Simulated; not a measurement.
CaSi: several calculations on one system

Part 1: Relaxation

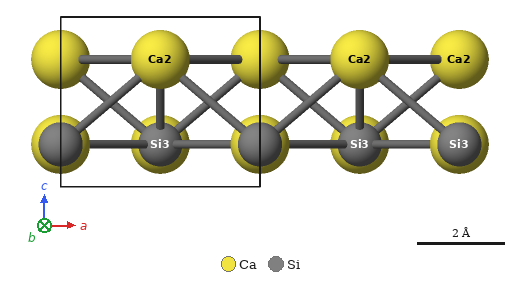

A crystal of CaSi (set up in Cmcm), before the relaxation. The picture is a ball-and-stick view of the conventional cell (2 times the calculation's cell), repeated 2 × 1 × 1 with one cell outlined, seen along the b axis. Lengths and directions refer to the drawn axes.

Computed with an electronic-structure code, DFT PBE, scalar-relativistic, plane waves, PAW.

The input:
```yaml
crystal:
  lattice:
    - [2.295, -5.3975, 0.0]
    - [2.295, 5.3975, 0.0]
    - [0.0, 0.0, 3.91]
  atoms:
    - { symbol: Ca, position: [0.64, 0.36, 0.25] }
    - { symbol: Ca, position: [0.36, 0.64, 0.75] }
    - { symbol: Si, position: [0.93, 0.07, 0.25] }
    - { symbol: Si, position: [0.07, 0.93, 0.75] }
basis:
  ecutwfc: 420
kpoints:
  mp_grid: { grid: [10, 10, 12] }
hamiltonian:
  xc: pbe
scf:
  occupations: { method: gaussian, width: 0.1 }
output:
  forces: true
  stress: true
  eigenvalues: true
relax:
  adjacent_minimum: "off"
  f_tol: 0.005
  max_steps: 80
  cell: { stress_tol: 0.05 }
```

Q: Where does the relaxation end?

A: After 3 accepted moves (4 points after the start) the energy has fallen by 2.1 meV per atom. The largest force component goes from 0.14 to 0.0007 eV/Å. The pressure goes from −1.06 to 0.00 GPa. The SCF was repeated once at an unchanged geometry on a basis and grid sized afresh for the cell, which shifted the energy by less than 0.05 meV per atom at most. The largest moves relative to the cell, 0.010 Å, are those of Si3 and Si4. Si4 goes along +b. Largest moves by element: Si 0.010 Å, Ca 0.008 Å. The drawn cell changes as follows: a 4.590 → 4.536 Å (−1.2 %), b 10.795 → 10.759 Å (−0.3 %), c 3.910 → 3.896 Å (−0.4 %); the volume changes by −1.8 %. Some distances before and after: Ca1–Si3 3.226 → 3.189 Å, Ca1–Si4 3.108 → 3.084 Å, Si3–Si4 2.471 → 2.451 Å, Ca1–Si3 (another image) 3.131 → 3.137 Å. The space group stays Cmcm (No. 63). The run took about 2 core-minutes on a shared host.

Step by step:

```json
{"step": "0", "E − E(0), meV/atom": "0.00", "largest force component, eV/Å": "0.1363", "pressure, GPa": "-1.06", "volume, Å³/atom": "24.217", "note": ""}
{"step": "1", "E − E(0), meV/atom": "-2.07", "largest force component, eV/Å": "0.0585", "pressure, GPa": "0.01", "volume, Å³/atom": "23.748", "note": ""}
{"step": "2", "E − E(0), meV/atom": "-2.14", "largest force component, eV/Å": "0.0103", "pressure, GPa": "-0.02", "volume, Å³/atom": "23.779", "note": ""}
{"step": "3", "E − E(0), meV/atom": "-2.15", "largest force component, eV/Å": "0.0007", "pressure, GPa": "0.00", "volume, Å³/atom": "23.769", "note": ""}
{"step": "4", "E − E(0), meV/atom": "-2.12", "largest force component, eV/Å": "0.0007", "pressure, GPa": "0.00", "volume, Å³/atom": "23.769", "note": "same geometry, new basis"}
```

After the run, drawn alike:

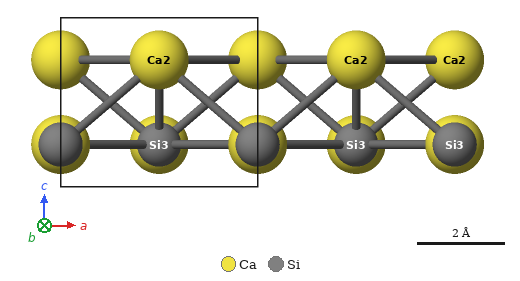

Part 2: Relaxation

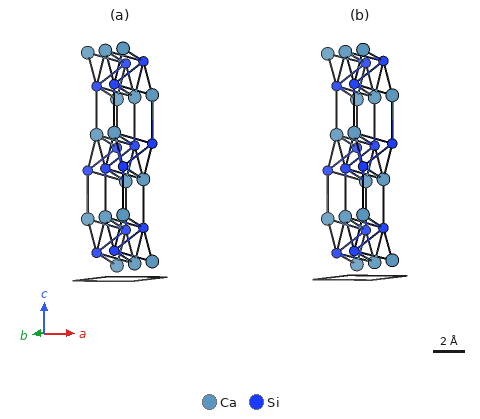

The structure of a slab of composition CaSi (cut from the Cmcm phase) before (left) and after (right) a relaxation, at one scale.

The picture is a ball-and-stick view of the 1 × 2 repeat of the cell, outlined in the plane, without the vacuum, seen from a free direction.

Case: (0 1 0) slab, atoms relaxed. The slab is the (0 1 0) face of CaSi.

Method: DFT PBE, scalar-relativistic, plane waves, PAW. Set-up: plane-wave cutoff 420 eV; k-point mesh 9 × 8 × 1; occupations gaussian; smearing width 0.1 eV; no spin polarisation; dipole correction; atoms relaxed in a fixed cell; force threshold 0.02 eV/Å; at most 60 steps.

Question: What changed between the two?

Answer: The largest moves relative to the layer's centre, 0.080 Å, are those of Ca atoms. Largest moves by element: Ca 0.080 Å, Si 0.027 Å. The cell doesn't change. Near-neighbour distances that change, for instance: Ca–Si 3.189 → 3.122 Å, Ca–Ca 3.575 → 3.519 Å, Ca–Si 3.189 → 3.217 Å, Ca–Si 3.084 → 3.059 Å. Bond angles that change, for instance: Si–Ca–Si 151.7° → 155.5°, Si–Ca–Si 110.5° → 113.1°, Si–Ca–Si 90.7° → 93.2°. Over 2 geometry steps the energy falls by 27.4 meV per cell of the calculation. Largest force component: 0.25 eV/Å at the start, 0.0071 eV/Å at the end.

Part 3: A change

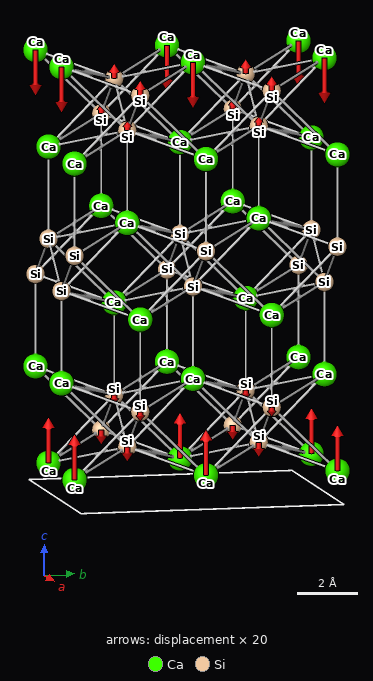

A (0 1 0) slab of CaSi as cut from the relaxed bulk. The red arrows show how the atoms are displaced, magnified 20 times. A ball-and-stick model of the 2 × 2 repeat of the cell, outlined in the plane, without the vacuum, seen slightly off an axis.

All numbers below come from DFT PBE, scalar-relativistic, plane waves, PAW. (plane-wave cutoff 420 eV; occupations gaussian; smearing width 0.1 eV; no spin polarisation) The k-mesh is chosen for each cell (9×8×7, 9×8×1).

Describe the change and its computed effect.

The atoms of the slab are relaxed at the bulk's in-plane cell. The surface energy (mean of the two faces) falls from 0.51 to 0.50 J/m². The top spacing, between the Ca and Si planes, goes from 0.75 to 0.65 Å (−14.1 %), the bottom one (Ca to Si) from 0.75 to 0.65 Å (−14.1 %). The cell doesn't change. The largest moves relative to the layer's centre, 0.080 Å, are those of Ca atoms. Largest moves by element: Ca 0.080 Å, Si 0.027 Å. Among the bonded contacts that change: Ca–Si 3.189 → 3.122 to 3.217 Å, Ca–Si 3.084 → 3.059 to 3.091 Å, Ca–Si 3.137 → 3.122 to 3.159 Å, Si–Si 2.451 → 2.453 to 2.457 Å.

Hardware used for the timed run behind this: 2 threads of Arm Neoverse V1. The machine was shared with other jobs. The program was a development build.
